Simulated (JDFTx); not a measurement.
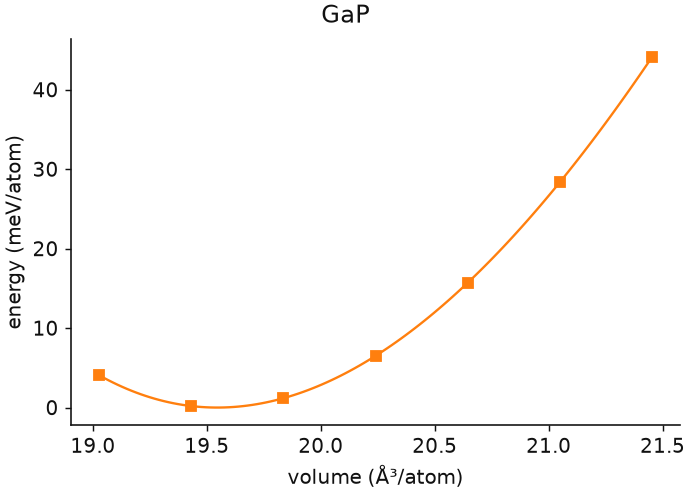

Plotted: energy against volume for GaP, space group F-43m (No. 216).

The given structure:
```yaml
crystal:
  lattice:
    - [0.00000, 2.72525, 2.72525]
    - [2.72525, 0.00000, 2.72525]
    - [2.72525, 2.72525, 0.00000]
  atoms:
    - { symbol: Ga, position: [0.00000, 0.00000, 0.00000] }
    - { symbol: P, position: [0.75000, 0.75000, 0.75000] }
```

Calculation (JDFTx 1.7.0 (patched build)): plane-wave DFT, no spin polarisation; energies at scaled volumes of the given cell, shape and fractions fixed, counted from the fit's minimum, third-order Birch-Murnaghan fit. Level: LDA.

- k mesh: 8×8×8
- occupations: Fermi–Dirac
- smearing width: 0.05 eV
- potentials: PseudoDojo SR LDA 0.4.1 standard
- wave cutoff: 1088 eV
- density cutoff: 8708 eV

This calculation gives: equilibrium volume 19.55 Å³/atom and bulk modulus 90.1 GPa.

Now P is replaced by Sb on all its sites, which gives GaSb in the same structure. The second calculation uses wave cutoff 1142.878 eV. How do these quantities change?

The equilibrium volume rises from 19.55 to 27.65 Å³/atom (+41 %) and the bulk modulus falls from 90.1 to 54.7 GPa (−39 %).

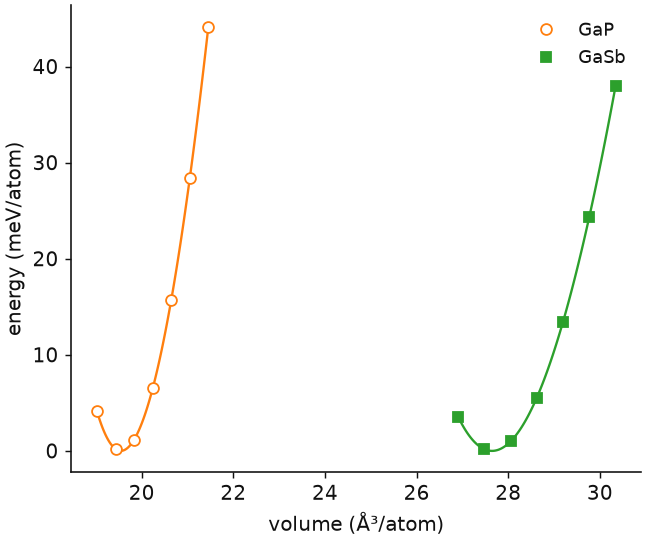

The two results together.

V0 and the bulk modulus come from third-order Birch–Murnaghan fits.
